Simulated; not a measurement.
The cell of Ta2O5 in space group C2/c. Origin of the cell: the end point of a relaxation with the program, DFT, PAW plane waves, r2scan.

```xyz
28
Lattice="12.8200 0.0000 0.0000 0.0000 4.8664 0.0000 -1.3230 0.0000 5.3746" Properties=species:S:1:pos:R:3 pbc="T T T"
Ta    0.7857    1.1986    4.1134
Ta    3.6397    3.6318    3.9485
Ta    4.3013    1.2346    1.2612
Ta    1.4473    3.6678    1.4261
O    -0.9923    0.5026    4.0309
O    -0.3308    4.3638    1.3436
O     4.3017    0.2659    2.8215
O     0.1238    2.6991    5.2404
O     0.7853    2.1673    2.5531
O     4.9632    4.6005    0.1342
O     2.6286    2.0888    4.6882
O     1.7969    4.5220    3.3737
O     2.4584    0.3444    0.6864
O     3.2901    2.7776    2.0009
Ta    7.1958    3.6318    4.1134
Ta   10.0498    1.1986    3.9485
Ta   10.7113    3.6678    1.2612
Ta    7.8573    1.2346    1.4261
O     5.4178    2.9358    4.0309
O     6.0793    1.9306    1.3436
O    10.7117    2.6991    2.8215
O     6.5338    0.2659    5.2404
O     7.1954    4.6005    2.5531
O    11.3732    2.1673    0.1342
O     9.0387    4.5220    4.6882
O     8.2069    2.0888    3.3737
O     8.8684    2.7776    0.6864
O     9.7002    0.3444    2.0009
```

Bond valence s = exp((R0 − d)/b), R0 fitted to published crystal structures with b = 0.37 Å; R0 in Å: Ta5+–O 1.909.

> Calculate the bond-valence sums (anions within 5 Å).

| site | x, y, z | formal valence | bond-valence sum | difference |
| --- | --- | --- | --- | --- |
| Ta1 | 0.140, 0.246, 0.765 | +5 | 5.01 | 0.01 |
| O1 | 0.000, 0.103, 0.750 | −2 | 2.04 | 0.04 |
| O2 | 0.390, 0.055, 0.525 | −2 | 2.07 | 0.07 |
| O3 | 0.295, 0.429, 0.872 | −2 | 1.92 | -0.08 |

The global instability index (root mean square of the differences over all atoms) is 0.06 v.u.: little strain.

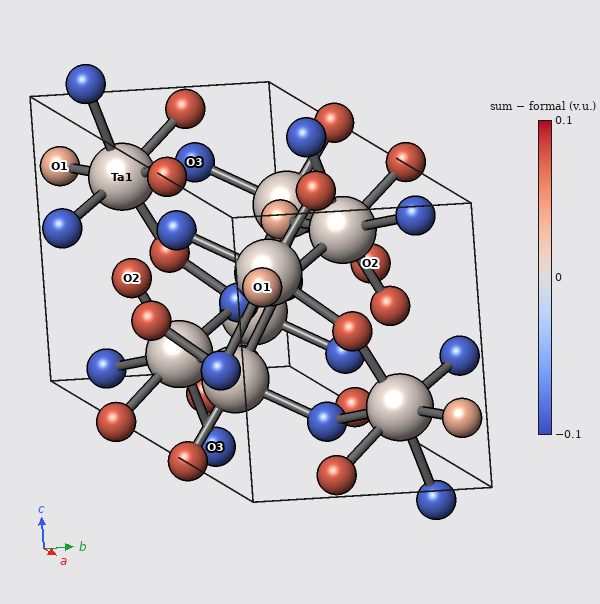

Atoms coloured by sum less the size of the formal valence, view slightly off an axis.

Timing: the run behind this (14 atoms in its input) took 5.5 min (wall time) on 2 threads of Arm Neoverse V1, with a peak memory of 1.2 GiB. The command was `dft run input.yaml --threads 2 --pin off --max-ram 2560MiB --backend cpu --events-out ev --progress --plain --runs-dir out`. The host was shared, so the time is rough. The program was a development build.
